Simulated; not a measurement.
## Electronic structure of Te2Mo in real space

```yaml
crystal:
  lattice:
    - [3.46993, 0.00000, 0.00000]
    - [-1.73496, 3.00505, 0.00000]
    - [0.00000, 0.00000, 25.12851]
  atoms:
    - { symbol: Te, position: [0.39399, 0.71107, 0.06521] }
    - { symbol: Te, position: [0.60238, 0.28627, 0.79189] }
    - { symbol: Te, position: [0.60601, 0.28893, 0.93479] }
    - { symbol: Te, position: [0.39762, 0.71373, 0.20811] }
    - { symbol: Mo, position: [0.27119, 0.62117, 0.86323] }
    - { symbol: Mo, position: [0.72881, 0.37883, 0.13677] }
```

Space group P-1; a cell that goes back to a database of computed crystals (as listed there, or changed since), not necessarily the ambient phase; computed without spin polarisation.

The calculation used DFT LDA, scalar-relativistic, plane waves, PAW.

In a PAW calculation such maps are meaningful between the atoms, not at the nuclei.

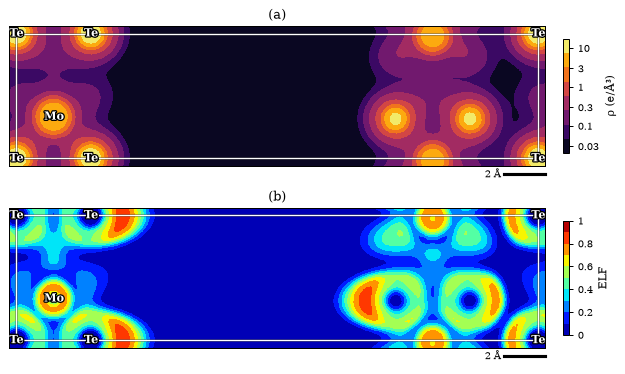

Figure 1. (a) valence charge density (pseudo); (b) ELF on the (110) plane of the conventional cell.

Question: Read the bonding off the picture.

Answer: Atoms in the plane: Te and Mo. Atoms just off the plane (Te, 0.4 Å away and Mo, 0.4 Å away) can leave unmarked features too. Te–Mo (2.69 Å): ρ at the midpoint is about 0.47 e/Å³; the ELF is about 0.55 at the midpoint. The density dies away to nearly zero in the voids. The features right at Mo lie inside the PAW spheres, where the map follows smoothed inner orbitals and isn't to be read closely.

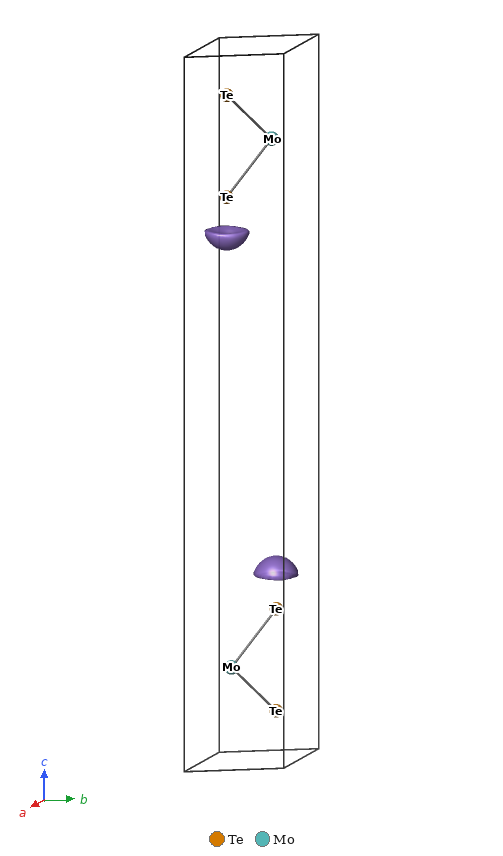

Figure 2. Isosurface of the electron localisation function at 0.8 (purple), seen slightly off an axis. Only the valence region is drawn (cores and ρ < 0.01 e/Å³ removed). Sticks mark near contacts.

Question: Identify the bonds, lone pairs and shells in this picture.

Answer: The surface consists of two pockets between the atoms, centred on no nucleus (multi-centre or interstitial), counted in one cell of 6 atoms. Any copies at cell faces, edges or corners count once. Profiles from the grid: Te–Mo (2.68 Å): the ELF is about 0.55 at the midpoint.

Question: Metal or insulator at this level of theory?

Answer: It is gapped, with a Kohn–Sham gap of 0.93 eV at the computed k-points (the band edges may lie off the mesh, which would make the gap smaller).

Timing: the LDA single point behind this (6 atoms in its input) took 78 s (wall time) on 2 threads of AMD EPYC 7R43 (Zen 3), with a peak memory of 1.5 GiB. Command: `dft run input.yaml --threads 2 --pin off --max-ram 5120MiB --backend cpu --events-out ev --progress --plain --runs-dir out`. The host was shared with other jobs. The program was a development build.
